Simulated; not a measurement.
Si$_{2}$W

The calculation's input:

```
crystal:
  lattice:
    - [-1.6144976568, 1.6144976568, 3.9334139095]
    - [1.6144976568, -1.6144976568, 3.9334139095]
    - [1.6144976568, 1.6144976568, -3.9334139095]
  atoms:
    - { symbol: Si, position: [0.3345744059, 0.3345744059, 0.0] }
    - { symbol: Si, position: [0.6654255941, 0.6654255941, 0.0] }
    - { symbol: W, position: [0.0, 0.0, 0.0] }
basis:
  ecutwfc: 420
kpoints:
  mp_grid: { grid: [22, 22, 22] }
hamiltonian:
  xc: pbe
scf:
  occupations: { method: gaussian, width: 0.15 }
output:
  forces: true
  stress: true
  eigenvalues: true
  write_density: true
  write_potential: true
  elf: true
  volumetric_format: npy
```

Command:

```sh
dft run input.yaml --threads 1 --pin off --max-ram 2560MiB --backend cpu --events-out ev --progress --plain --runs-dir out
```

Below, planes, directions and counts refer to the conventional cell (a = 3.23 Å, b = 3.23 Å, c = 7.87 Å, α = 90.00°, β = 90.00°, γ = 90.00°).

Space group I4/mmm.

The calculation used an electronic-structure code, DFT PBE, scalar-relativistic, plane waves, PAW.

What will maps of the valence pseudo-density and electron localisation function show?

Answer. Si–W (2.63 Å): ρ at the midpoint is about 0.41 e/Å³; the ELF peaks at about 0.80 in the valence shell of Si, 0.9 Å from its nucleus, and is about 0.45 at the midpoint.

Does the calculation give a band gap?

Answer. It has no gap at the Fermi level at this level of theory.

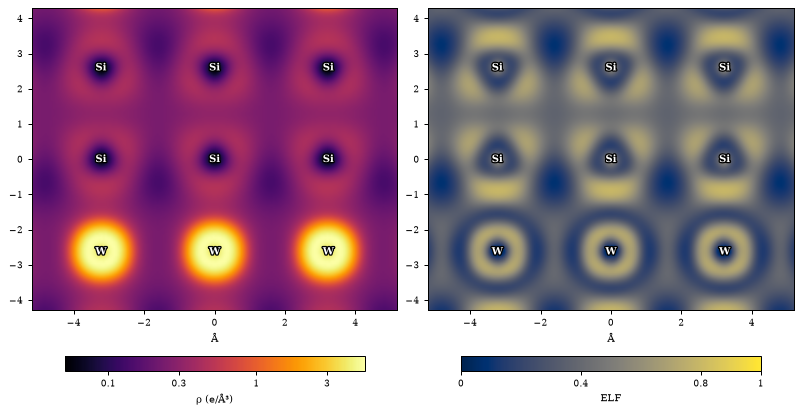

Computed valence pseudo-density and electron localisation function on the (100) plane of the conventional cell, in this order. 

Core electrons are frozen (PAW), and the valence fields are smoothed inside the atomic spheres.

Time and hardware: the PBE single point behind this (3 atoms in its input) took 22 s on one thread of Intel Xeon 6975P-C (Granite Rapids), with a peak memory of 0.75 GiB. The host was shared, and the program was a development build.
